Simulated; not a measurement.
System: W, space group Pm-3n (No. 223).

The given structure:
```
CELL_PARAMETERS angstrom
5.03204 0.00000 0.00000
0.00000 5.03204 0.00000
0.00000 0.00000 5.03204
ATOMIC_POSITIONS crystal
W 0.00000 0.00000 0.00000
W 0.50000 0.50000 0.50000
W 0.00000 0.50000 0.25000
W 0.00000 0.50000 0.75000
W 0.25000 0.00000 0.50000
W 0.75000 0.00000 0.50000
W 0.50000 0.75000 0.00000
W 0.50000 0.25000 0.00000
```

Input of one of the runs behind the figure:
```
crystal:
  lattice:
    - [4.981211218, 0.0, 0.0]
    - [0.0, 4.981211218, 0.0]
    - [0.0, 0.0, 4.981211218]
  atoms:
    - { symbol: W, position: [0.0, 0.0, 0.0] }
    - { symbol: W, position: [0.5, 0.5, 0.5] }
    - { symbol: W, position: [0.0, 0.5, 0.25] }
    - { symbol: W, position: [0.0, 0.5, 0.75] }
    - { symbol: W, position: [0.25, 0.0, 0.5] }
    - { symbol: W, position: [0.75, 0.0, 0.5] }
    - { symbol: W, position: [0.5, 0.75, 0.0] }
    - { symbol: W, position: [0.5, 0.25, 0.0] }
basis:
  ecutwfc: 420
kpoints:
  mp_grid: { grid: [8, 8, 8] }
hamiltonian:
  xc: pbesol
scf:
  occupations: { method: gaussian, width: 0.1 }
output:
  forces: true
  stress: true
  eigenvalues: true
```

Launched with:
```bash
dft run input.yaml --threads 2 --pin off --max-ram 5120MiB --backend cpu --events-out ev --progress --plain --runs-dir out
```

Method: third-order Birch-Murnaghan fit to density functional energies at scaled volumes of the given relaxed cell, shape and atoms relaxed at each volume (as far as symmetry leaves them free); energies count from the fitted minimum; plane waves with PAW datasets, Γ-centred k mesh. Level: PBEsol, no spin polarisation.

```
       setting     value
   wave cutoff    420 eV
        k mesh     8×8×8
   occupations  Gaussian
smearing width    0.1 eV
```

Describe the result: the energy above the minimum and pressure against volume. The volume takes the values 14.016, 14.494, 14.972, 15.450, 15.927, 16.405, 16.883, 17.520 Å³/atom.

A third-order Birch–Murnaghan fit gives V0 = 15.93 Å³/atom, B0 = 318 GPa and B′ = 4.2. The energy above the minimum is 283.5 meV/atom at volume 14.016 Å³/atom and 133.7 meV/atom at 17.520 Å³/atom; the lowest computed point is at volume 15.927 Å³/atom (−0.1 meV/atom), and no other minimum shows. The pressure falls from 52.93 GPa at volume 14.016 Å³/atom to −24.71 GPa at 17.520 Å³/atom, and changes sign near 15.93 Å³/atom. The solid is metallic at every point.

| volume (Å³/atom) | energy above the minimum (meV/atom) | pressure (GPa) |
| --- | --- | --- |
| 14.016 | 283.5 | 52.93 |
| 14.494 | 150.7 | 36.49 |
| 14.972 | 63.4 | 22.40 |
| 15.450 | 15.0 | 10.33 |
| 15.927 | −0.1 | 0.00 |
| 16.405 | 13.5 | −8.83 |
| 16.883 | 51.4 | −16.37 |
| 17.520 | 133.7 | −24.71 |

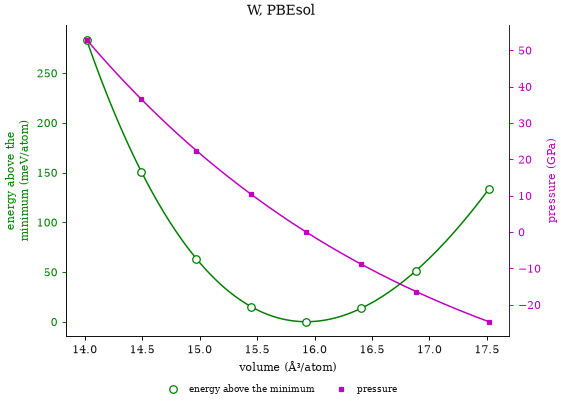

Wall time of the runs with 8 atoms in the input, where recorded: PBEsol single point (7 runs), 3.5 to 5.1 s each on 2 threads of Intel Xeon 6975P-C (Granite Rapids); PBEsol cell relaxation, 32 s on 2 threads of Arm Neoverse V2. This isn't a like-for-like benchmark. The hosts were shared with other jobs. The program was a development build.
